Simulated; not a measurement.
## Two runs on HfO$_{2}$

System: HfO$_{2}$ (Pca2₁, 12 atoms in the cell).
Method of run A: DFT, r2SCAN, plane waves, PAW, no spin polarisation.

The structure derives from a Materials Project entry. The geometry comes from this level: r2SCAN. Text and figures count atoms from 1; the logs count them from 0 in places.

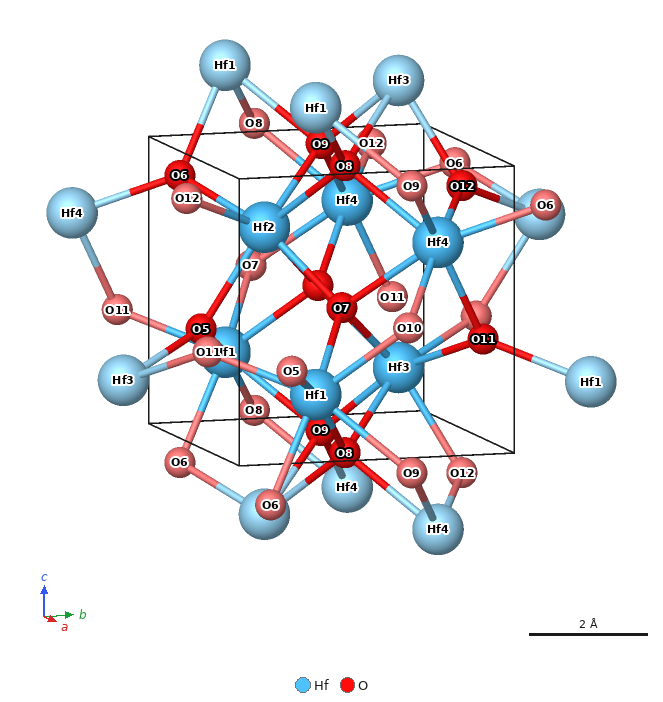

**Figure 1.** The structure as given in the input (ball-and-stick view of the cell of the calculation, seen slightly off an axis; neighbours outside the cell are drawn fainter; atoms are numbered from 1 in the order of the input).

### Input file, run A
```yaml
crystal:
  lattice:
    - [5.1394038169, 0.0, 0.0]
    - [0.0, 4.9276785341, 0.0]
    - [0.0, 0.0, 4.9560199139]
  atoms:
    - { symbol: Hf, position: [0.0325089207, 0.2670180859, 0.2410877185] }
    - { symbol: Hf, position: [0.4674910793, 0.2670180859, 0.7410877185] }
    - { symbol: Hf, position: [0.5325089207, 0.7329819141, 0.2410877185] }
    - { symbol: Hf, position: [0.9674910793, 0.7329819141, 0.7410877185] }
    - { symbol: O, position: [0.3670345752, 0.070013834, 0.3807677166] }
    - { symbol: O, position: [0.1329654248, 0.070013834, 0.8807677166] }
    - { symbol: O, position: [0.7321739057, 0.4610930306, 0.4911445648] }
    - { symbol: O, position: [0.7678260943, 0.4610930306, 0.9911445648] }
    - { symbol: O, position: [0.2678260943, 0.5389069694, 0.9911445648] }
    - { symbol: O, position: [0.2321739057, 0.5389069694, 0.4911445648] }
    - { symbol: O, position: [0.8670345752, 0.929986166, 0.3807677166] }
    - { symbol: O, position: [0.6329654248, 0.929986166, 0.8807677166] }
kpoints:
  mp_grid: { grid: [4, 4, 4] }
hamiltonian:
  xc: r2scan
scf:
  occupations: { method: fixed }
  n_extra_bands: 7
output:
  forces: true
  stress: true
  eigenvalues: true
```

Command:
```bash
dft run input.yaml --threads 2 --pin off --max-ram 3686MiB --backend cpu --events-out ev --progress --plain --runs-dir out
```

Hardware: 2 threads of Arm Neoverse V1, 24 GiB of memory available, shared host.

### Output, shortened to warnings, some set-up lines, iterations and results (run A)
```
Basis set: ecut = 500 eV, 3161 PW (Γ), exchange–correlation on 160×144×160 points (64 copies of the dense FFT grid, shifted against one another)
Symmetry: 4 space group operations
k-points: 27 of 64 (time reversal used)
Initial density: superposition of atomic densities (neutral atoms: chi_scale 0, normalization atom), corrected by the library's trained network
[...]
SCF iter   1: F=—  HF=-67504.805794 eV  |F-HF|=—  |Δ(HF+E_count)|=         —  Δρ=1.15e-2  dr2=1.30e-1  dr2_τ=9.17e-1  ethr=1.77e-3  ⟨swp⟩=4.6  Hψ=6910  notcnv=0  defer=100
SCF iter   2: F=—  HF=-67505.052957 eV  |F-HF|=—  |Δ(HF+E_count)|=   2.47e-1  Δρ=6.25e-3  dr2=3.89e-2  dr2_τ=5.23e-3  ethr=8.55e-5  ⟨swp⟩=2.0  Hψ=4871  notcnv=0  defer=124
SCF iter   3: F=—  HF=-67505.048111 eV  |F-HF|=—  |Δ(HF+E_count)|=   4.85e-3  Δρ=3.85e-3  dr2=8.26e-3  dr2_τ=1.86e-3  ethr=2.56e-5  ⟨swp⟩=2.0  Hψ=3640  notcnv=0  defer=130
SCF iter   4: F=—  HF=-67505.047937 eV  |F-HF|=—  |Δ(HF+E_count)|=   1.74e-4  Δρ=1.07e-3  dr2=8.22e-4  dr2_τ=1.54e-4  ethr=5.44e-6  ⟨swp⟩=2.0  Hψ=3600  notcnv=0  defer=131
SCF iter   5: F=—  HF=-67505.048025 eV  |F-HF|=—  |Δ(HF+E_count)|=   8.73e-5  Δρ=2.14e-4  dr2=3.19e-5  dr2_τ=7.00e-6  ethr=5.41e-7  ⟨swp⟩=2.0  Hψ=3848  notcnv=0  defer=131
SCF iter   6: F=—  HF=-67505.048004 eV  |F-HF|=—  |Δ(HF+E_count)|=   2.07e-5  Δρ=8.34e-5  dr2=7.29e-6  dr2_τ=1.25e-6  ethr=2.10e-8  ⟨swp⟩=2.0  Hψ=3842  notcnv=0  defer=65
SCF iter   7: F=—  HF=-67505.048006 eV  |F-HF|=—  |Δ(HF+E_count)|=   1.60e-6  Δρ=1.79e-5  dr2=3.07e-7  dr2_τ=3.33e-8  ethr=4.80e-9  ⟨swp⟩=2.0  Hψ=3828  notcnv=0  defer=65
SCF iter   8: F=-67505.048006 eV  HF=-67505.048006 eV  |F-HF|=2.31e-9  |Δ(HF+E_count)|=   1.33e-7  Δρ=3.74e-6  dr2=1.82e-8  dr2_τ=1.51e-9  ethr=6.58e-11  ⟨swp⟩=10.5  Hψ=10152 …
SCF 1 converged in 8 iterations: F = -67505.048006 eV  dr2 = 1.82e-8
SCF converged after 8 iterations
Free energy (F): -67505.048006 eV
Harris-Foulkes:  -67505.048006 eV  (|F-HF|=2.31e-9)
Internal energy: -67505.048006 eV  (E = F + TS)
E sigma→0 (E₀):  -67505.048006 eV
Fermi energy:    15.743190 eV
--- Per-component energies (eV) ---
  E_band       = 220.520322
  E_kinetic    = 3125.394640
  E_local      = -22838.682012  (includes V_loc(G=0)·N_el)
  E_nonlocal   = -4604.666932
  E_hartree    = 10536.903616
  E_xc         = -1731.035810
  E_vxc        = -2030.805831  (∫ρ·V_xc dr)
  E_paw        = -29094.006223  (= ΣΔE_a)
  E_vpaw       = 5384.795709  (= ΣTr[D̂ρ^β])
  E_aug_tail   = 0.008752  (compensation charges beyond the density's cutoff)
  E_vtau       = 110.655127  (kinetic-family band-sum trace: ∫τ·v_τ [+ j·A + Jᵃ·Aᵃ] dr)
  E_ewald      = -22899.994597
  E_core_change = 1.030560  (= ΣΔE_core)
  E_smearing   = -0.000000  (= −TS)
  E_closure    = 0.000000  (closes the sum)
  Σ components = -67505.048006   (vs F -67505.048006, Δ=0.00e0)
--- Forces (eV/Å), atoms counted from 1 ---
  atom   1  Hf    -0.13900663     0.20289908     0.11323943
  atom   2  Hf     0.13900663     0.20289908     0.11323943
  atom   3  Hf    -0.13900663    -0.20289908     0.11323943
  atom   4  Hf     0.13900663    -0.20289908     0.11323943
  atom   5  O      0.02870157     0.11970615    -0.04242013
  atom   6  O     -0.02870157     0.11970615    -0.04242013
  atom   7  O      0.15408279    -0.20257510    -0.07086254
  atom   8  O     -0.15408279    -0.20257510    -0.07086254
  atom   9  O     -0.15408279     0.20257510    -0.07086254
  atom  10  O      0.15408279     0.20257510    -0.07086254
  atom  11  O      0.02870157    -0.11970615    -0.04242013
  atom  12  O     -0.02870157    -0.11970615    -0.04242013
  max |Σ_I F_I| component: 1.73e-4 eV/Å
--- Stress (GPa, compression-positive) ---
       18.439302       0.000000       0.000000
        0.000000      19.407086       0.000000
        0.000000       0.000000      17.904872
  P = ⅓ Tr σ = 18.5838 GPa (185.838 kbar)
```

The input of run B differs as follows (lines with − go, lines with + come):
```diff
-    - [5.1394038169, 0.0, 0.0]
-    - [0.0, 4.9276785341, 0.0]
-    - [0.0, 0.0, 4.9560199139]
+    - [5.2465054079, 0.0, 0.0]
+    - [0.0, 5.0303679179, 0.0]
+    - [0.0, 0.0, 5.0592999123]
```

What does this change do to the results?

With the same functional and potentials, run B lies 36.7 meV per atom lower. The gap on the mesh goes from 5.22 to 4.99 eV. The pressure goes from 18.58 to 0.02 GPa. The largest force goes from 0.271 to 0.002 eV/Å. The volume per atom goes from 10.46 to 11.13 Å³. The cell is scaled evenly with the atoms at fixed fractional positions, so −ΔP/Δ ln V estimates the bulk modulus midway between the two volumes: about 300 GPa. The number of SCF iterations is the same. The plane waves at Γ go from 3161 to 3383.

### Output, shortened to warnings, some set-up lines, iterations and results (run B)
```
Basis set: ecut = 500 eV, 3383 PW (Γ), exchange–correlation on 160×160×160 points (64 copies of the dense FFT grid, shifted against one another)
Symmetry: 4 space group operations
k-points: 27 of 64 (time reversal used)
Initial density: superposition of atomic densities (neutral atoms: chi_scale 0, normalization atom), corrected by the library's trained network
[...]
SCF iter   1: F=—  HF=-67505.291243 eV  |F-HF|=—  |Δ(HF+E_count)|=         —  Δρ=1.12e-2  dr2=1.45e-1  dr2_τ=8.41e-1  ethr=1.77e-3  ⟨swp⟩=4.8  Hψ=6755  notcnv=0  defer=103
SCF iter   2: F=—  HF=-67505.492127 eV  |F-HF|=—  |Δ(HF+E_count)|=   2.01e-1  Δρ=5.88e-3  dr2=3.62e-2  dr2_τ=5.53e-3  ethr=9.51e-5  ⟨swp⟩=2.0  Hψ=4871  notcnv=0  defer=124
SCF iter   3: F=—  HF=-67505.488916 eV  |F-HF|=—  |Δ(HF+E_count)|=   3.21e-3  Δρ=3.59e-3  dr2=7.82e-3  dr2_τ=1.71e-3  ethr=2.38e-5  ⟨swp⟩=2.0  Hψ=3639  notcnv=0  defer=130
SCF iter   4: F=—  HF=-67505.488960 eV  |F-HF|=—  |Δ(HF+E_count)|=   4.42e-5  Δρ=9.31e-4  dr2=9.27e-4  dr2_τ=1.56e-4  ethr=5.15e-6  ⟨swp⟩=2.0  Hψ=3638  notcnv=0  defer=131
SCF iter   5: F=—  HF=-67505.488993 eV  |F-HF|=—  |Δ(HF+E_count)|=   3.29e-5  Δρ=2.29e-4  dr2=3.89e-5  dr2_τ=7.99e-6  ethr=6.10e-7  ⟨swp⟩=2.0  Hψ=4177  notcnv=0  defer=131
SCF iter   6: F=—  HF=-67505.488984 eV  |F-HF|=—  |Δ(HF+E_count)|=   9.54e-6  Δρ=8.94e-5  dr2=9.97e-6  dr2_τ=1.62e-6  ethr=2.56e-8  ⟨swp⟩=2.0  Hψ=3801  notcnv=0  defer=67
SCF iter   7: F=—  HF=-67505.488984 eV  |F-HF|=—  |Δ(HF+E_count)|=   6.98e-7  Δρ=1.97e-5  dr2=3.72e-7  dr2_τ=5.21e-8  ethr=6.56e-9  ⟨swp⟩=2.0  Hψ=3796  notcnv=0  defer=67
SCF iter   8: F=-67505.488984 eV  HF=-67505.488984 eV  |F-HF|=1.89e-8  |Δ(HF+E_count)|=   1.81e-7  Δρ=6.41e-6  dr2=5.55e-8  dr2_τ=4.67e-9  ethr=6.58e-11  ⟨swp⟩=10.0  Hψ=10141 …
SCF 1 converged in 8 iterations: F = -67505.488984 eV  dr2 = 5.55e-8
SCF converged after 8 iterations
Free energy (F): -67505.488984 eV
Harris-Foulkes:  -67505.488984 eV  (|F-HF|=1.89e-8)
Internal energy: -67505.488984 eV  (E = F + TS)
E sigma→0 (E₀):  -67505.488984 eV
Fermi energy:    14.554786 eV
--- Per-component energies (eV) ---
  E_band       = 13.683679
  E_kinetic    = 3100.037490
  E_local      = -23543.641370  (includes V_loc(G=0)·N_el)
  E_nonlocal   = -4609.011799
  E_hartree    = 10789.955597
  E_xc         = -1724.186777
  E_vxc        = -2021.513558  (∫ρ·V_xc dr)
  E_paw        = -29087.164457  (= ΣΔE_a)
  E_vpaw       = 5397.193324  (= ΣTr[D̂ρ^β])
  E_aug_tail   = 0.008368  (compensation charges beyond the density's cutoff)
  E_vtau       = 110.689496  (kinetic-family band-sum trace: ∫τ·v_τ [+ j·A + Jᵃ·Aᵃ] dr)
  E_ewald      = -22432.516597
  E_core_change = 1.030560  (= ΣΔE_core)
  E_smearing   = -0.000000  (= −TS)
  E_closure    = -0.000000  (closes the sum)
  Σ components = -67505.488984   (vs F -67505.488984, Δ=0.00e0)
--- Forces (eV/Å), atoms counted from 1 ---
  atom   1  Hf    -0.00012841     0.00236056    -0.00041116
  atom   2  Hf     0.00012841     0.00236056    -0.00041116
  atom   3  Hf    -0.00012841    -0.00236056    -0.00041116
  atom   4  Hf     0.00012841    -0.00236056    -0.00041116
  atom   5  O     -0.00001360     0.00033734     0.00017390
  atom   6  O      0.00001360     0.00033734     0.00017390
  atom   7  O     -0.00051485    -0.00003771     0.00019812
  atom   8  O      0.00051485    -0.00003771     0.00019812
  atom   9  O      0.00051485     0.00003771     0.00019812
  atom  10  O     -0.00051485     0.00003771     0.00019812
  atom  11  O     -0.00001360    -0.00033734     0.00017390
  atom  12  O      0.00001360    -0.00033734     0.00017390
  max |Σ_I F_I| component: 1.57e-4 eV/Å
--- Stress (GPa, compression-positive) ---
        0.011952       0.000000       0.000000
        0.000000       0.017085       0.000000
        0.000000       0.000000       0.017734
  P = ⅓ Tr σ = 0.0156 GPa (0.156 kbar)
```

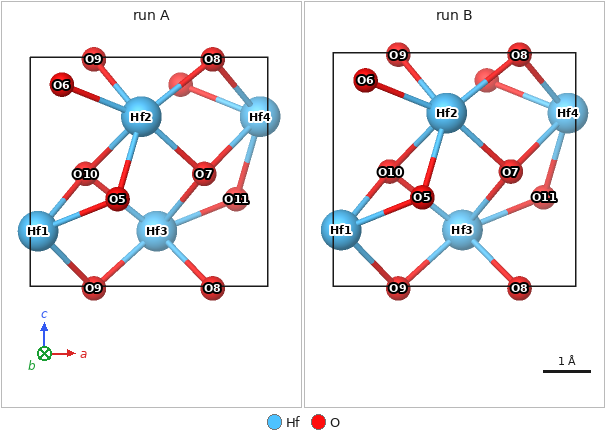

**Figure 2.** The two input geometries at one scale (ball-and-stick view of the cell of the calculation, along the b axis). No atom moves by more than 0.005 Å relative to the cell. The drawn cell changes as follows: a 5.139 → 5.247 Å (+2.1 %), b 4.928 → 5.030 Å (+2.1 %), c 4.956 → 5.059 Å (+2.1 %); the volume changes by +6.4 %. Among the contacts that change: Hf–O 2.198 → 2.244 Å, Hf–O 2.097 → 2.141 Å, Hf–O 2.074 → 2.117 Å, Hf–O 1.990 → 2.032 Å.

### The two runs side by side

```csv
quantity,run A,run B
outcome,converged,converged
free energy per atom (eV),−5625.4207,−5625.4574
gap on the mesh (eV),5.22,4.99
pressure (GPa),18.58,0.02
volume per atom (Å³),10.46,11.13
largest force (eV/Å),0.271,0.002
SCF iterations,8,8
irreducible k-points,27,27
plane waves at Γ,3161,3383
wall time (shared host),32 s,35 s
```

For both runs: Spin–orbit coupling is left out, which matters for Hf. For run A: The cell is under a pressure of 18.6 GPa at this level, so it is not at its volume of zero pressure.
